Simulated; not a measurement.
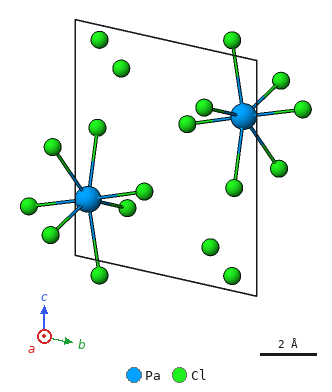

Starting structure of crystalline PaCl5 (built on the PaCl5-type type) (coarse preliminary run). A ball-and-stick model of the cell of the calculation, seen along the a axis.

Computed with DFT PBE, scalar-relativistic, plane waves, PAW.

The input:
```yaml
crystal:
  lattice:
    - [4.0885523081, -5.8224678416, 0.0]
    - [4.0885523081, 5.8224678416, 0.0]
    - [-2.2777391598, 0.0, 8.2692791557]
  atoms:
    - { symbol: Pa, position: [0.9283, 0.0717, 0.25] }
    - { symbol: Pa, position: [0.0717, 0.9283, 0.75] }
    - { symbol: Cl, position: [0.7115, 0.2885, 0.25] }
    - { symbol: Cl, position: [0.2885, 0.7115, 0.75] }
    - { symbol: Cl, position: [0.2544, 0.3818, 0.3365] }
    - { symbol: Cl, position: [0.6182, 0.7456, 0.1635] }
    - { symbol: Cl, position: [0.7456, 0.6182, 0.6635] }
    - { symbol: Cl, position: [0.3818, 0.2544, 0.8365] }
    - { symbol: Cl, position: [0.8654, 0.1234, 0.5624] }
    - { symbol: Cl, position: [0.8766, 0.1346, 0.9376] }
    - { symbol: Cl, position: [0.1346, 0.8766, 0.4376] }
    - { symbol: Cl, position: [0.1234, 0.8654, 0.0624] }
basis:
  ecutwfc: 420
  ecutrho_ratio: 4
kpoints:
  mp_grid: { grid: [4, 4, 4] }
hamiltonian:
  xc: pbe
scf:
  occupations: { method: gaussian, width: 0.05 }
output:
  forces: true
  stress: true
  eigenvalues: true
relax:
  f_tol: 0.04
  max_steps: 40
  cell: { stress_tol: 0.4, fix: [volume] }
```

What does the optimiser find from here?

Answer. The energy falls by 70.2 meV per cell of the calculation in 2 accepted moves (4 points after the start). Largest force component: 0.37 eV/Å at the start, 0.014 eV/Å at the end. Pressure: −0.94 GPa at the start and 0.53 GPa at the end. The line search rejected the trial step at point 1 of the run, counted from 0. At 1 point the geometry stayed and the basis and grid were re-selected for the new cell (energy shift of less than 0.05 meV per cell of the calculation at most each time). The largest moves relative to the cell, 0.061 Å, are those of Cl3 and Cl4. Cl4 goes along [−1 1 0]. Largest moves by element: Cl 0.061 Å, Pa 0.021 Å. The drawn cell changes at constant volume: a = b 7.115 → 7.168 Å (+0.8 %), c 8.577 → 8.458 Å (−1.4 %). Among the contacts that change: Pa1–Cl11 2.831 → 2.785 Å, Pa1–Cl10 2.774 → 2.744 Å, Pa1–Cl5 2.510 → 2.485 Å, Pa1–Cl3 2.525 → 2.505 Å. The space group stays C2/c (No. 15). The run took about 2.4 core-minutes on a shared host.

History of the run:

| step | E − E(0), meV/atom | largest force component, eV/Å | pressure, GPa | note |
| --- | --- | --- | --- | --- |
| 0 | 0.00 | 0.3655 | -0.94 |  |
| 1 | 0.32 | 0.5223 | 2.09 | rejected |
| 2 | -5.67 | 0.0498 | 0.31 |  |
| 3 | -5.85 | 0.0141 | 0.53 |  |
| 4 | -5.85 | 0.0140 | 0.53 | same geometry, new basis |

After the run, drawn alike:

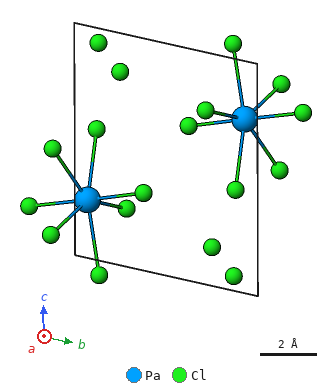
